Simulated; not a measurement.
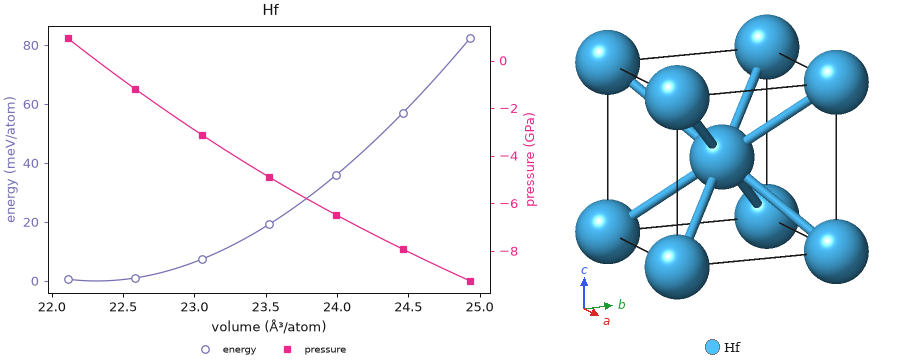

Caption: Energy and pressure against volume for Hf, space group Im-3m (No. 229). The conventional cell is drawn beside the plot.

A third-order Birch–Murnaghan fit gives V0 = 22.32 Å³/atom, B0 = 102 GPa and B′ = 3.6. The energy rises from 0.60 meV/atom at volume 22.11 Å³/atom to 82.37 meV/atom at 24.93 Å³/atom. The pressure falls from 0.94 GPa at volume 22.11 Å³/atom to −9.26 GPa at 24.93 Å³/atom, and changes sign near 22.32 Å³/atom.

Calculation: all-electron LAPW DFT, no spin polarisation; energies at scaled volumes of the given cell, shape and fractions fixed, counted from the fit's minimum, third-order Birch-Murnaghan fit. Level: PBE.

```json
{"setting": "k mesh", "value": "10×10×10"}
{"setting": "occupations", "value": "Fermi–Dirac"}
{"setting": "smearing width", "value": "0.05 eV"}
{"setting": "potentials", "value": "all electron LAPW, scalar relativistic"}
{"setting": "program settings", "value": "basis error eV/atom 0.0005"}
```

Cell as given: a = 3.126 Å, b = 3.126 Å, c = 3.126 Å, α = 109.47°, β = 109.47°, γ = 109.47°; 1 atom.

The PBE equation of state behind this took 83 s (wall time) on one thread of Arm Neoverse N1. The host was shared with other jobs. The program was a development build.
